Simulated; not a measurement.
**Ba6HfTi5O18 (cell with a defect): density, localisation and related maps**

Input

```
crystal:
  lattice:
    - [3.9725052732, 0.0, -5.8307707879]
    - [-3.9725052732, 0.0, -5.8307707879]
    - [0.0, 8.6713334975, -2.915385394]
  atoms:
    - { symbol: Ba, position: [0.3291957855, 0.3291957855, 0.6666666667] }
    - { symbol: Ba, position: [0.1625291189, 0.1625291189, 0.3333333333] }
    - { symbol: Ba, position: [0.9958624522, 0.9958624522, 0.0] }
    - { symbol: Ba, position: [0.8291957855, 0.8291957855, 0.6666666667] }
    - { symbol: Ba, position: [0.6625291189, 0.6625291189, 0.3333333333] }
    - { symbol: Ba, position: [0.4958624522, 0.4958624522, 0.0] }
    - { symbol: Hf, position: [0.8211043004, 0.3211043004, 0.6666666667] }
    - { symbol: Ti, position: [0.6544376337, 0.1544376337, 0.3333333333] }
    - { symbol: Ti, position: [0.4877709671, 0.9877709671, 1.0] }
    - { symbol: Ti, position: [0.3211043004, 0.8211043004, 0.6666666667] }
    - { symbol: Ti, position: [0.1544376337, 0.6544376337, 0.3333333333] }
    - { symbol: Ti, position: [0.9877709671, 0.4877709671, 1.0] }
    - { symbol: O, position: [0.6772869818, 0.1772869818, 0.8277415602] }
    - { symbol: O, position: [0.5106203151, 0.0106203151, 0.4944082269] }
    - { symbol: O, position: [0.3439536484, 0.8439536484, 0.1610748936] }
    - { symbol: O, position: [0.1772869818, 0.6772869818, 0.8277415602] }
    - { symbol: O, position: [0.0106203151, 0.5106203151, 0.4944082269] }
    - { symbol: O, position: [0.8439536484, 0.3439536484, 0.1610748936] }
    - { symbol: O, position: [0.7578244285, 0.2578244285, 0.5055917731] }
    - { symbol: O, position: [0.5911577619, 0.0911577619, 0.1722584398] }
    - { symbol: O, position: [0.4244910952, 0.9244910952, 0.8389251064] }
    - { symbol: O, position: [0.2578244285, 0.7578244285, 0.5055917731] }
    - { symbol: O, position: [0.0911577619, 0.5911577619, 0.1722584398] }
    - { symbol: O, position: [0.9244910952, 0.4244910952, 0.8389251064] }
    - { symbol: O, position: [0.5913051704, 0.5913051704, 0.6666666667] }
    - { symbol: O, position: [0.4246385037, 0.4246385037, 0.3333333333] }
    - { symbol: O, position: [0.2579718371, 0.2579718371, 1.0] }
    - { symbol: O, position: [0.0913051704, 0.0913051704, 0.6666666667] }
    - { symbol: O, position: [0.9246385037, 0.9246385037, 0.3333333333] }
    - { symbol: O, position: [0.7579718371, 0.7579718371, 1.0] }
  host:
    lattice:
      - [3.9725052732, 0.0, 0.0]
      - [0.0, 2.8904444992, 2.915385394]
      - [0.0, -2.8904444992, 2.915385394]
    atoms:
      - { symbol: Ba, position: [0.0, 0.0082750956, 0.0082750956] }
      - { symbol: Ti, position: [0.5, 0.5244580659, 0.5244580659] }
      - { symbol: O, position: [0.5, 0.9731675967, 0.489942916] }
      - { symbol: O, position: [0.5, 0.489942916, 0.9731675967] }
      - { symbol: O, position: [0.0, 0.4840563259, 0.4840563259] }
basis:
  ecutwfc: 420
  xc_grid: 2
kpoints:
  mp_grid: { grid: [2, 2, 2], shift: [0.5, 0.5, 0.5] }
hamiltonian:
  xc: pbe
scf:
  occupations: { method: gaussian, width: 0.02 }
output:
  forces: true
  stress: false
  eigenvalues: true
  charged_corrections: { defect_position: [0.8211043, 0.3211043, 0.66666667] }
  write_density: true
  write_potential: true
  elf: true
  volumetric_format: npy
relax:
  adjacent_minimum: "off"
  f_tol: 0.03
  max_steps: 40
```

Command:

```sh
dft run input.yaml --threads 8 --pin off --max-ram 16384MiB --backend cpu --events-out ev --progress --plain --runs-dir out
```

The fields are those of the relaxed geometry.

Computed without spin polarisation.

These are results of DFT PBE, scalar-relativistic, plane waves, PAW, not measurements.

The density is the valence pseudo-density of a PAW calculation; it isn't the true density close to the nuclei.

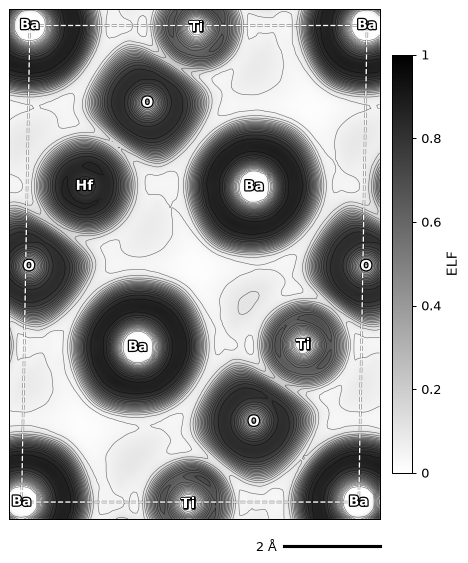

Figure 1. Electron localisation function on the (101) plane of the calculation cell.

### What do the fields say about this system?

The plane passes through Ba, Hf, Ti and O nuclei. Hf–O (2.05 Å): the ELF peaks at about 0.80 in the valence shell of O, 0.6 Å from its nucleus, and drops to about 0.20 between the two atoms: no localised pair shows between them. Ba–O (2.76 Å): the ELF is about 0.15 at the midpoint; a largely ionic contact. Ti–O (1.90 Å): the ELF peaks at about 0.80 in the valence shell of O, 0.6 Å from its nucleus, and is about 0.25 at the midpoint: no localised pair shows between them. Ti–O (1.92 Å): the ELF peaks at about 0.80 in the valence shell of O, 0.6 Å from its nucleus, and is about 0.20 at the midpoint (no shared electron pair shows on this line). Ti–O (2.10 Å): the ELF peaks at about 0.85 in the valence shell of O, 0.6 Å from its nucleus, and is about 0.15 at the midpoint (no shared electron pair shows on this line). The features right at Ba, Hf and Ti lie inside the PAW spheres, where the map follows smoothed inner orbitals and isn't to be read closely.

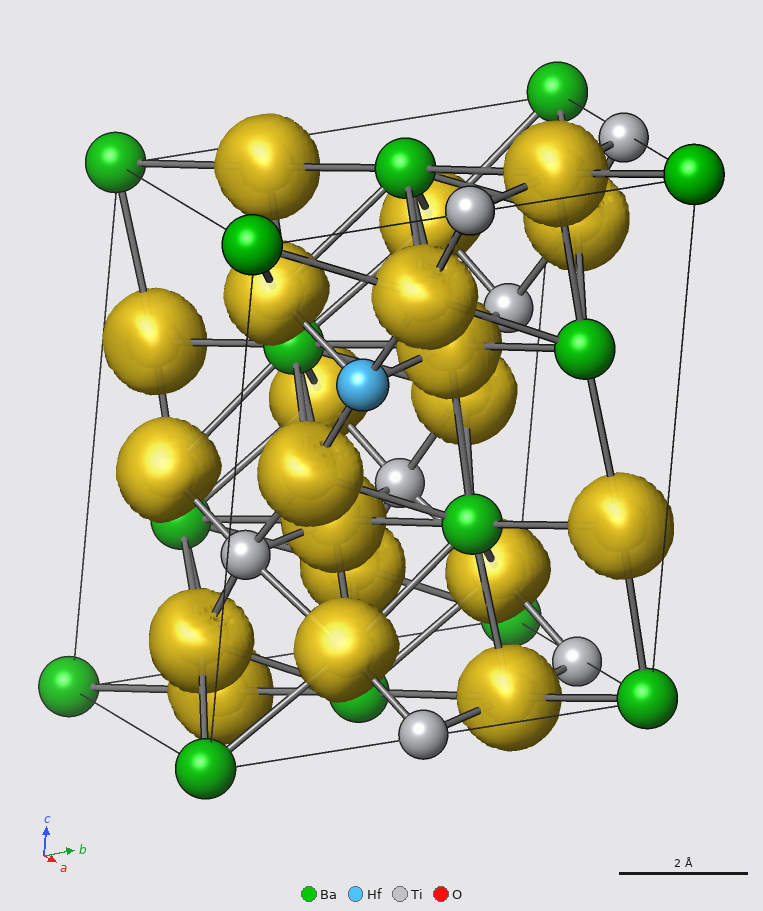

Figure 2. Isosurface of the ELF at 0.75 (yellow), seen slightly off an axis. Core shells and regions of very low density are left out. Sticks mark near contacts.

### Identify the bonds, lone pairs and shells in this picture.

The surface consists of 18 regions wrapped around O (the valence shell of each), counted in one cell of 30 atoms. Any copies at cell faces, edges or corners count once.


Ti–O (1.83 Å): the ELF peaks at about 0.80 in the valence shell of O, 0.5 Å from its nucleus, and is about 0.25 at the midpoint (no shared electron pair shows on this line). Hf–O (2.03 Å): the ELF peaks at about 0.80 in the valence shell of O, 0.6 Å from its nucleus, and drops to about 0.20 between the two atoms; no localised pair shows between them.

### Does the calculation give a band gap?

It is gapped, with a Kohn–Sham gap of 2.6 eV on the k-point mesh (the band edges may lie off the mesh, which would make the gap smaller).

Cost: the PBE relaxation behind this (30 atoms in its input) took 19 s (wall time) on 8 threads of Intel Xeon 6975P-C (Granite Rapids), with a peak memory of 1.4 GiB. The machine was shared, so the time is rough. The program was a development build.
